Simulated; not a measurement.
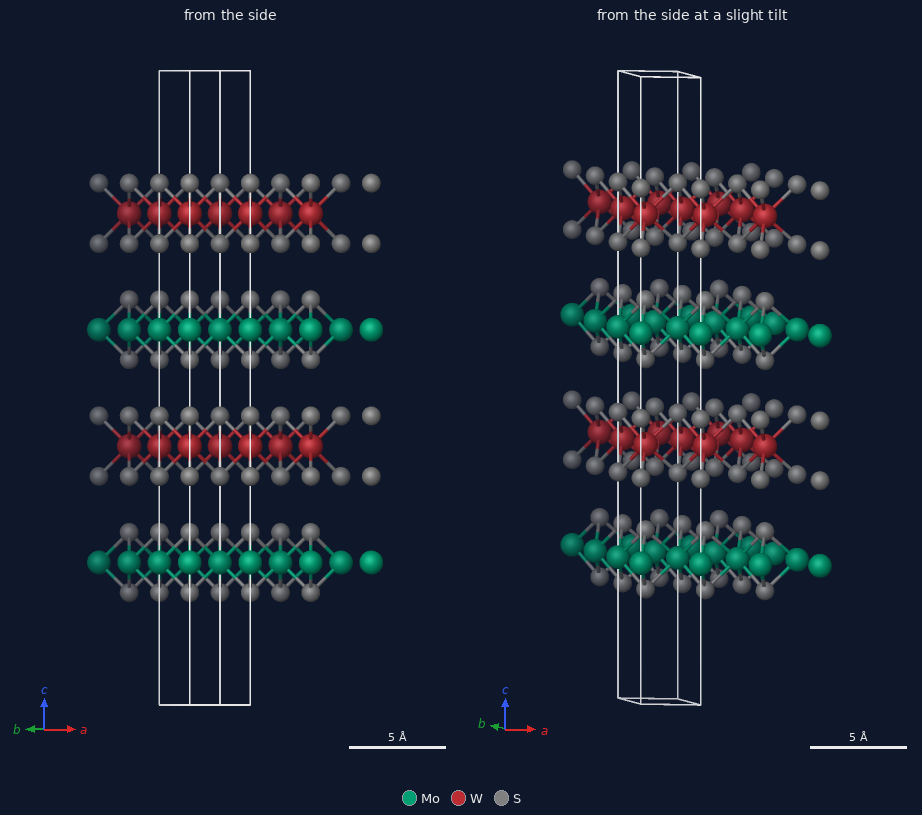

A ball-and-stick picture of a periodic slab, seen from the side and from the side at a slight tilt. The surface normal points up in side views; the box is the simulation cell. 3×3 cells are drawn in the plane, with atoms at the edges repeated.

The cell holds 2 Mo, 2 W, 8 S.

Give the termination of both faces.

Answer. The top face ends in S, the bottom face in S.

Estimate the thickness.

Answer. About 21 Å from the lowest to the highest atom, with about 12 Å of vacuum to the next image.

Write the layer sequence, upper face first.

Answer. Twelve planes: S / W / S / S / Mo / S / S / W / S / S / Mo / S.

The model was built from a structure based on an entry of the Materials Project. Relaxation method: unnamed code, DFT PBE+D3(BJ), scalar-relativistic, plane waves, PAW.

Run time: the PBE+D3(BJ) cell relaxation behind this (12 atoms in its input) took 2.6 min of wall time on 2 threads of AMD EPYC 7R13 (Zen 3), with a peak memory of 0.84 GiB. The host was shared with other jobs. The program was a development build.
